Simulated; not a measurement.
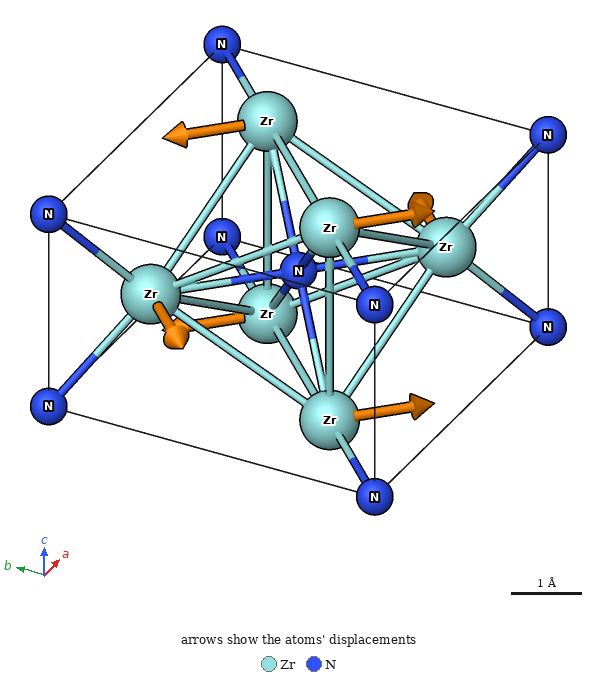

The lowest optical mode of a crystal of Zr₂N, space group P4₂/mnm (No. 136), at the zone centre. Displacements are drawn as orange arrows; their common scale and sign are arbitrary. The picture is a ball-and-stick view of the cell of the calculation, seen from a free direction.

Computed with DFT LDA, scalar-relativistic, plane waves, PAW. Settings: plane-wave cutoff 420 eV; k-point mesh 8 × 8 × 12; occupations fermi dirac; smearing width 0.15 eV; no spin polarisation.

The frequencies depend somewhat on the k-mesh and the smearing.

Question: Is this crystal at a minimum with respect to the drawn distortion?

Answer: Yes: this softest mode has a real frequency, and so have all others here. That speaks for this wave vector alone: the rest of the zone isn't judged here. This is the B₁g mode at 1.41 THz, the lowest optical level, Raman-active by symmetry. The N atoms stay at rest; atoms of one kind move against one another, with no net shift of their sublattice; it mainly bends the Zr–Zr, N–Zr bonds.

A run of the LDA phonon calculation behind this took 3.5 min (wall time) on 2 threads of Arm Neoverse V1, with a peak memory of 2.9 GiB. The command was `dft run input.yaml --threads 2 --pin off --max-ram 6144MiB --backend cpu --events-out ev --progress --plain --runs-dir out`. The host was shared, and the program was a development build.
